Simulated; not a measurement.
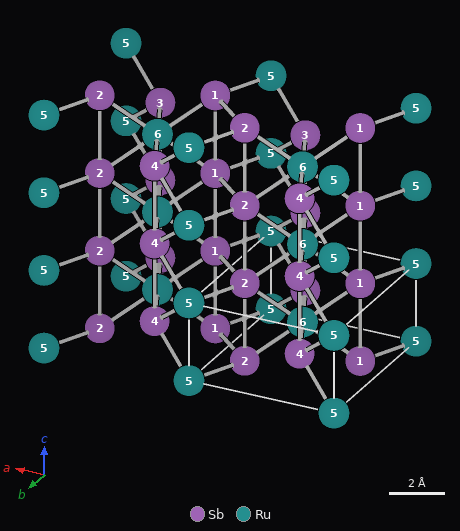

The starting point is crystalline Sb2Ru (set up in Pnnm). The picture is a ball-and-stick view of the cell of the calculation, repeated 2 × 1 × 3 with one cell outlined, seen from a free direction.

Method: DFT PBEsol, scalar-relativistic, plane waves, PAW. Settings: plane-wave cutoff 420 eV; k-point mesh 6 × 6 × 12; occupations gaussian; smearing width 0.1 eV; no spin polarisation.

Change: The volume is changed by −3.0 %. The cell's shape and the atoms are relaxed at that volume.

Q: What does the calculation give for the changed structure?

A: It costs 8.1 meV per atom. The pressure goes from 0.0 to 4.2 GPa. The volume changes by −3.0 %, with a 5.957 → 5.910 Å (−0.8 %), b 6.664 → 6.605 Å (−0.9 %), c 3.176 → 3.133 Å (−1.3 %). The largest moves relative to the cell, 0.006 Å, are those of Sb1, Sb2, Sb3 and Sb4. Sb4 goes along +a. Ru stays in place. Near-neighbour distances before and after: Sb–Sb 3.176 → 3.133 Å, Sb–Sb 2.885 → 2.852 Å, Ru–Sb 2.617 → 2.591 Å, Ru–Sb 2.648 → 2.626 Å. The space group stays Pnnm (No. 58).

Drawn alike, the variant:

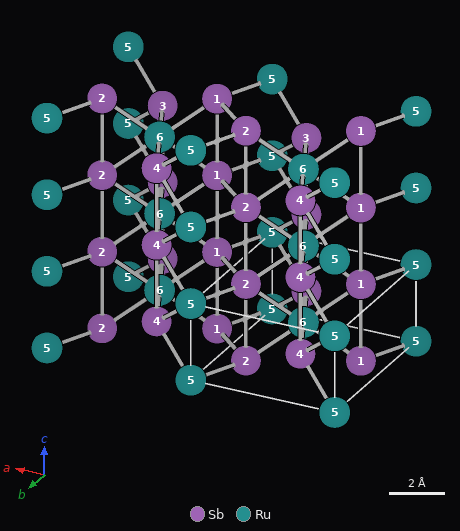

Wall-clock times with 6 atoms in the input: PBEsol fixed-volume relaxation, 87 s; PBEsol single point, 1.8 min. They ran on 2 threads of Intel Xeon Platinum 8259CL (Skylake/Cascade Lake). The times give a sense of scale, and aren't a controlled comparison. The hosts were shared, and the program was a development build.
